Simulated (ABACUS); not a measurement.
# Band-structure run, with input and output: VO2 (part 1 of 2)

The run: band-structure run of VO2 (3 atoms in the cell). Method and program: Kohn-Sham DFT of a periodic cell, PBE, SG15 ONCV 1.2 PBE, spin-polarised (ABACUS 3.10.1).

The structure derives from a Materials Project entry. It belongs to a series of runs on one base structure; here: bands on the converged density.

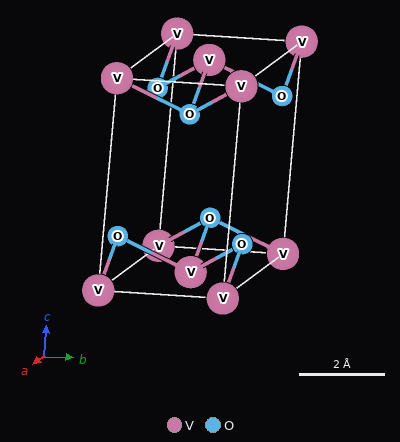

Fig. 1: The structure as given in the input (ball-and-stick view of the cell 2 times as large as that of the calculation, set on its symmetry axes, seen slightly off an axis). Near neighbours in the crystal (not all of them lie inside the picture): V has 6 O at 1.89 to 2.02 Å; O has 3 V at 1.89 to 2.02 Å.

Input
```
INPUT_PARAMETERS
suffix              VO2
calculation         nscf
basis_type          lcao
pseudo_dir          ./
orbital_dir         ./
symmetry            -1
dft_functional      pbe
ecutwfc             100.0
pseudo_rcut         10
nspin               2
nbands              24
ks_solver           genelpa
smearing_method     fd
smearing_sigma      0.00367493
scf_thr             1e-07
scf_nmax            100
mixing_type         broyden
mixing_beta         0.4
init_chg            file
out_band            1
```

File STRU
```
ATOMIC_SPECIES
V 50.9415 V_ONCV_PBE-1.2.upf
O 15.9990 O_ONCV_PBE-1.2.upf

NUMERICAL_ORBITAL
V_confined-atom_7au_4s3p3d1f.orb
O_confined-atom_6au_3s3p2d1f.orb

LATTICE_CONSTANT
1.8897261246

LATTICE_VECTORS
2.5120750000 -1.5335970000 0.0000000000
2.5120750000 1.5335970000 0.0000000000
-1.5529080000 0.0000000000 4.8032290000

ATOMIC_POSITIONS
Cartesian

V
0.0
1
0.0000000000 0.0000000000 0.0000000000 1 1 1 mag 2

O
0.0
2
0.0740250953 0.0000000000 3.8373957127 1 1 1 mag 0
3.3972169047 0.0000000000 0.9658332873 1 1 1 mag 0
```

File KPT
```
K_POINTS
15
Line
0.00000000 0.00000000 0.00000000 10 // G
-0.50000000 -0.50000000 0.00000000 10 // Y
-0.53228073 -0.53228073 0.21086652 10 // F
-0.50000000 -0.50000000 0.50000000 10 // L
-0.67859560 -0.32140440 0.50000000 1 // I
-0.32140440 0.32140440 0.50000000 10 // I1
0.00000000 0.00000000 0.50000000 10 // Z
-0.46771927 -0.46771927 0.78913348 1 // F1
-0.50000000 -0.50000000 0.00000000 10 // Y
-0.64708627 -0.35291373 0.00000000 1 // X1
-0.35291373 0.35291373 0.00000000 10 // X
0.00000000 0.00000000 0.00000000 10 // G
-0.50000000 0.00000000 0.00000000 1 // N
-0.50000000 0.00000000 0.50000000 10 // M
0.00000000 0.00000000 0.00000000 1 // G
```

Launched with:
```bash
OMP_NUM_THREADS=1 mpirun -np 4 abacus > log
```

What the program printed
```
ABACUS v3.10.1

               Atomic-orbital Based Ab-initio Computation at UStc

 ------------------------------------------------------------------------------------

 READING GENERAL INFORMATION
                           global_out_dir = OUT.VO2/
                           global_in_card = INPUT
                               pseudo_dir = ./
                              orbital_dir = ./
                                    DSIZE = 4
                                    GSIZE = 1

 READING UNITCELL INFORMATION
                                    ntype = 2
                  lattice constant (Bohr) = 1.88973
              lattice constant (Angstrom) = 1

 READING ATOM TYPE 1
                               atom label = V
                      L=0, number of zeta = 4
                      L=1, number of zeta = 3
                      L=2, number of zeta = 3
                      L=3, number of zeta = 1
             number of atom for this type = 1
               magnetization of element 1 = 2

 READING ATOM TYPE 2
                               atom label = O
                      L=0, number of zeta = 3
                      L=1, number of zeta = 3
                      L=2, number of zeta = 2
                      L=3, number of zeta = 1
             number of atom for this type = 2
               magnetization of element 2 = 0

                        TOTAL ATOM NUMBER = 3
CARTESIAN COORDINATES ( UNIT =       1.889726124600 Bohr ).
    atom                   x                   y                   z     mag                  vx                  vy                  vz
tauc_V1            0.0000000000        0.0000000000        0.0000000000  2.0000        0.0000000000        0.0000000000        0.0000000000
tauc_O1            0.0740250953        0.0000000000        3.8373957127  0.0000        0.0000000000        0.0000000000        0.0000000000
tauc_O2            3.3972169047        0.0000000000        0.9658332873  0.0000        0.0000000000        0.0000000000        0.0000000000

                          Volume (Bohr^3) = 249.749
                             Volume (A^3) = 37.0089

 Lattice vectors: (Cartesian coordinate: in unit of a_0)
             +2.51207             -1.5336                  +0
             +2.51207             +1.5336                  +0
             -1.55291                  +0            +4.80323
 Reciprocal vectors: (Cartesian coordinate: in unit of 2 pi/a_0)
            +0.199039           -0.326031          +0.0643502
            +0.199039           +0.326031          +0.0643502
                   -0                  -0           +0.208193
 The esolver type has been set to : ksdft_lcao

                PAO radial cut off (Bohr) = 10

 Read in pseudopotential file is V_ONCV_PBE-1.2.upf
                     pseudopotential type = NC
          exchange-correlation functional = PBE
                 nonlocal core correction = 0
                        valence electrons = 13
                                     lmax = 2
                           number of zeta = 0
                     number of projectors = 6
                           L of projector = 0
                           L of projector = 0
                           L of projector = 1
                           L of projector = 1
                           L of projector = 2
                           L of projector = 2
                PAO radial cut off (Bohr) = 10

 Read in pseudopotential file is O_ONCV_PBE-1.2.upf
                     pseudopotential type = NC
          exchange-correlation functional = PBE
                 nonlocal core correction = 0
                        valence electrons = 6
                                     lmax = 1
                           number of zeta = 0
                     number of projectors = 4
                           L of projector = 0
                           L of projector = 0
                           L of projector = 1
                           L of projector = 1
     initial pseudo atomic orbital number = 0
 The readin total magnetization is 2

 SETUP THE ELECTRONS NUMBER
             electron number of element V = 13
       total electron number of element V = 13
             electron number of element O = 6
       total electron number of element O = 12
            AUTOSET number of electrons:  = 25
                           occupied bands = 13
                                   NLOCAL = 93
                                   NBANDS = 24
                                   NBANDS = 24
                                   NLOCAL = 93

%%%%%%%%%%%%%%%%%%%%%%%%%%%%%%%%%%%%%%%%%%%%%%%%%%%%%%%%%%%%%%%%%%%%%%%%%%%%%%%%%%%%%%%%%%%%%%%%%%%%%%%%%%
 Warning: the number of valence electrons in pseudopotential > 5 for V: [Ar] 3d3 4s2
 Pseudopotentials with additional electrons can yield (more) accurate outcomes, but may be less efficient.
 If you're confident that your chosen pseudopotential is appropriate, you can safely ignore this warning.
%%%%%%%%%%%%%%%%%%%%%%%%%%%%%%%%%%%%%%%%%%%%%%%%%%%%%%%%%%%%%%%%%%%%%%%%%%%%%%%%%%%%%%%%%%%%%%%%%%%%%%%%%%

 SETUP THE PLANE WAVE BASIS
 energy cutoff for charge/potential (unit:Ry) = 400
            fft grid for charge/potential = [ 36, 36, 64 ]
                        fft grid division = [ 4, 4, 4 ]
        big fft grid for charge/potential = [ 9, 9, 16 ]
                                     nbxx = 324
                                     nrxx = 20736

 SETUP PLANE WAVES FOR CHARGE/POTENTIAL
                    number of plane waves = 33787
                         number of sticks = 881

 PARALLEL PW FOR CHARGE/POTENTIAL
     PROC   COLUMNS(POT)             PW
        1            220           8447
        2            220           8447
        3            221           8448
        4            220           8445
 --------------- sum -------------------
        4            881          33787
                            number of |g| = 6085
                                  max |g| = 36.1768
                                  min |g| = 0.150053

----------- Double Check Mixing Parameters Begin ------------
mixing_type: broyden
mixing_beta: 0.4
mixing_gg0: 1
mixing_gg0_min: 0.1
mixing_beta_mag: 1.6
mixing_gg0_mag: 0
mixing_ndim: 8
----------- Double Check Mixing Parameters End ------------

 SETUP K-POINTS
                                    nspin = 2
                                   nkstot = 105
K-POINTS DIRECT COORDINATES
 KPOINTS    DIRECT_X    DIRECT_Y    DIRECT_Z  WEIGHT
       1  0.00000000  0.00000000  0.00000000  1.0000
       2 -0.05000000 -0.05000000  0.00000000  1.0000
       3 -0.10000000 -0.10000000  0.00000000  1.0000
       4 -0.15000000 -0.15000000  0.00000000  1.0000
       5 -0.20000000 -0.20000000  0.00000000  1.0000
       6 -0.25000000 -0.25000000  0.00000000  1.0000
       7 -0.30000000 -0.30000000  0.00000000  1.0000
       8 -0.35000000 -0.35000000  0.00000000  1.0000
       9 -0.40000000 -0.40000000  0.00000000  1.0000
      10 -0.45000000 -0.45000000  0.00000000  1.0000
      11 -0.50000000 -0.50000000  0.00000000  1.0000
      12 -0.50322807 -0.50322807  0.02108665  1.0000
      13 -0.50645615 -0.50645615  0.04217330  1.0000
      14 -0.50968422 -0.50968422  0.06325996  1.0000
      15 -0.51291229 -0.51291229  0.08434661  1.0000
      16 -0.51614037 -0.51614037  0.10543326  1.0000
      17 -0.51936844 -0.51936844  0.12651991  1.0000
      18 -0.52259651 -0.52259651  0.14760656  1.0000
      19 -0.52582458 -0.52582458  0.16869322  1.0000
      20 -0.52905266 -0.52905266  0.18977987  1.0000
      21 -0.53228073 -0.53228073  0.21086652  1.0000
      22 -0.52905266 -0.52905266  0.23977987  1.0000
      23 -0.52582458 -0.52582458  0.26869322  1.0000
      24 -0.52259651 -0.52259651  0.29760656  1.0000
      25 -0.51936844 -0.51936844  0.32651991  1.0000
      26 -0.51614037 -0.51614037  0.35543326  1.0000
      27 -0.51291229 -0.51291229  0.38434661  1.0000
      28 -0.50968422 -0.50968422  0.41325996  1.0000
      29 -0.50645615 -0.50645615  0.44217330  1.0000
      30 -0.50322807 -0.50322807  0.47108665  1.0000
[... 75 further k points ...]

           k-point number in this process = 105
       minimum distributed K point number = 105
                             nks(nspin=2) = 210
                          nkstot(nspin=2) = 210

[... K-POINTS CARTESIAN COORDINATES: 210 rows ...]

[... K-POINTS DIRECT COORDINATES: 210 rows ...]

 SETUP PLANE WAVES FOR WAVE FUNCTIONS
     energy cutoff for wavefunc (unit:Ry) = 100
              fft grid for wave functions = [ 36, 36, 64 ]
                    number of plane waves = 5289
                         number of sticks = 249

 PARALLEL PW FOR WAVE FUNCTIONS
     PROC   COLUMNS(POT)             PW
        1             62           1321
        2             62           1322
        3             63           1325
        4             62           1321
 --------------- sum -------------------
        4            249           5289

 SET NONLOCAL PSEUDOPOTENTIAL PROJECTORS
 SET NONLOCAL PSEUDOPOTENTIAL PROJECTORS
 max number of nonlocal projetors among all species is 6

 -------------------------------------------
 NONSELF-CONSISTENT
 -------------------------------------------

 SETUP SEARCHING RADIUS FOR PROGRAM TO SEARCH ADJACENT ATOMS
                  longest orb rcut (Bohr) = 7
   longest nonlocal projector rcut (Bohr) = 2.06
                     search radius (Bohr) = 18.1
              searching radius is (Bohr)) = 18.1
         searching radius unit is (Bohr)) = 1.89
                         PeriodicBoundary = 1
                        Radius(unit:lat0) = 9.59
                                   glayer = [ 5, 5, 3 ]
                             glayer_minus = [ 4, 4, 2 ]
```
